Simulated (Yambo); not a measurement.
System: zincblende BP, space group F-43m, 2 atoms in the primitive cell; cubic a = 4.538 Å. Starting point: LDA, PseudoDojo 0.4.1 SR LDA standard, no spin polarisation, no spin-orbit coupling, 4×4×4 k mesh, 1034 eV cutoff, fixed occupations (Yambo 5.3.0). Many-body step: G0W0 with frequency dependence of W plasmon pole, bands in the response 84, bands in the self-energy 84, cutoff of the response matrix 8 Ry and cutoff of exchange and Vxc 76 Ry.

In LDA the smallest gap over these k points is 1.32 eV, with direct gaps of 3.39 eV at Γ, 5.42 eV at X and 5.52 eV at L.

What does G0W0 give?

Over the k points that were corrected, the smallest gap goes from 1.32 eV in LDA (Γ to X) to 2.10 eV in G0W0 (Γ to X), a change of +0.78 eV (+60 %). Counted from the valence top, the lowest empty level moves by +0.85 eV at Γ, +0.78 eV at X and +0.82 eV at L; over the 8 points that were corrected the shifts run from +0.78 to +0.97 eV: a spread of 0.19 eV on a mean of 0.86 eV, so one scissor shift describes this level only roughly. The top filled level also moves against the valence top, by −0.18 eV at X. The quasiparticle weight (renormalisation factor) lies between 0.77 and 0.81 for the top filled and first empty levels.

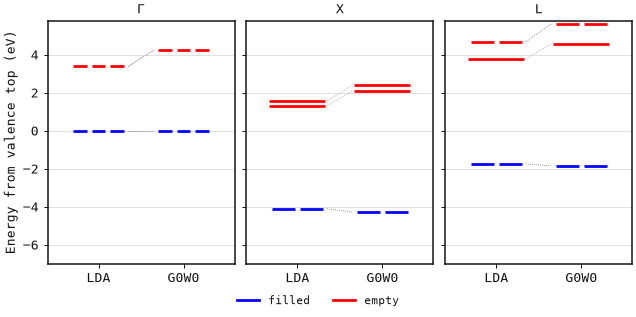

Levels at Γ, X and L in LDA and in G0W0, each set counted from its own valence top.

| k point | LDA direct gap (eV) | G0W0 direct gap (eV) |
| --- | --- | --- |
| Γ | 3.39 | 4.24 |
| X | 5.42 | 6.39 |
| L | 5.52 | 6.44 |

The k mesh is coarse (spacing up to 0.60 Å⁻¹), so the values aren't converged. This k mesh misses the band edges, so its gaps are larger than the crystal's. The screening block or the number of bands is too small for a converged GW gap. Bands, cutoffs and mesh are finite, so these values aren't at the basis limit.

The Yambo run behind this (2 atoms in its input) took 2 min of wall time on one thread of Arm Neoverse V1. The host was shared with other jobs. The ground-state run before it isn't counted.
